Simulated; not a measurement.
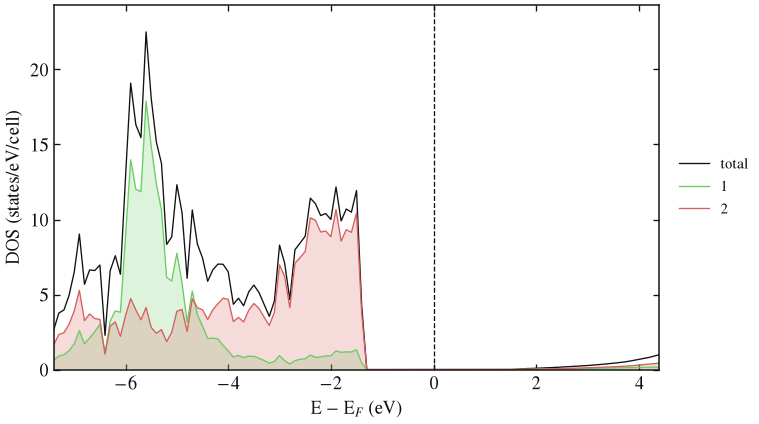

Density of states. Energies are counted from the Fermi level. The partial curves are projected on Löwdin-orthogonalised atomic shells.

System: ZnGeO3, space group R-3, 10 atoms in the cell.

DFT r2SCAN, scalar-relativistic, plane waves, PAW, no spin polarisation, 6×6×6 k mesh, 500 eV cutoff, Gaussian smearing of 0.02 eV.

Assign each number in the legend. The candidates: O, Zn.

Answer. 1 is Zn; 2 is O.

Is there a gap at the Fermi level, and how wide?

Answer. There is a gap; over the k points computed it is 2.79 eV.

The atoms aren't at rest in this cell (largest force 0.3 eV/Å), so the relaxed material can differ. The cell is at −9 GPa in this functional.

Cost: the r2SCAN single point behind this (10 atoms in its input) took 3.8 min of wall time on one thread of Arm Neoverse V2, with a peak memory of 1.1 GiB. The host was shared, so the time is rough. The program was a development build.
